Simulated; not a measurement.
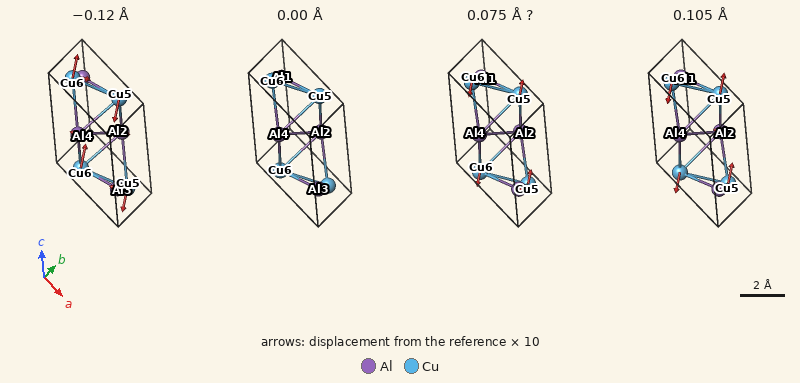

A scan of a crystal of Al₂Cu (I4/mcm): a normal mode at the zone centre (one arbitrary combination within a set of 2 degenerate modes) is frozen in with the cell fixed, the amplitude being the largest displacement of an atom. The picture is a ball-and-stick view of the cell of the calculation, seen slightly off an axis. Red arrows: displacements from the reference.

Method: DFT PBE, scalar-relativistic, plane waves, PAW. Settings: plane-wave cutoff 420 eV; k-point mesh 12 × 12 × 12; occupations gaussian; smearing width 0.15 eV; no spin polarisation. Energies (free energies at the smearing named) are counted from the relaxed crystal.

```tsv
largest displacement (Å)	energy change (meV/cell)
−0.120	71.2
−0.060	17.7
0.000	0.0
0.015	1.1
0.030	4.4
0.045	10.0
0.075	?
0.090	40.0
0.105	54.5
```

Q: Fill in the missing row.

A: A straight line between the two neighbours gives 30.0 meV/cell. A cubic through the four nearest rows (0.030, 0.045, 0.090, 0.105) gives, with Lagrange weights, (−0.2000)(4.4) + (0.5000)(10.0) + (1.0000)(40.0) + (−0.3000)(54.5) = 27.8 meV/cell. The calculation gives 27.7 meV/cell, so the cubic is 0.1 meV/cell too high and the straight line 2.3 meV/cell too high, as the curve bends upwards here.

The whole profile:

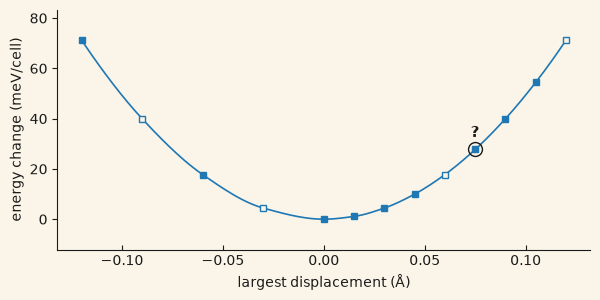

Wall times, where recorded: PBE single point (9 runs, 6 atoms), 32 to 39 s each on 1 to 2 threads; PBE phonon run, 4.2 min on 2 threads. They ran on AMD EPYC 7R43 (Zen 3) or Arm Neoverse V2. The times give a sense of scale, and aren't a controlled comparison. The hosts were shared, and the program was a development build.
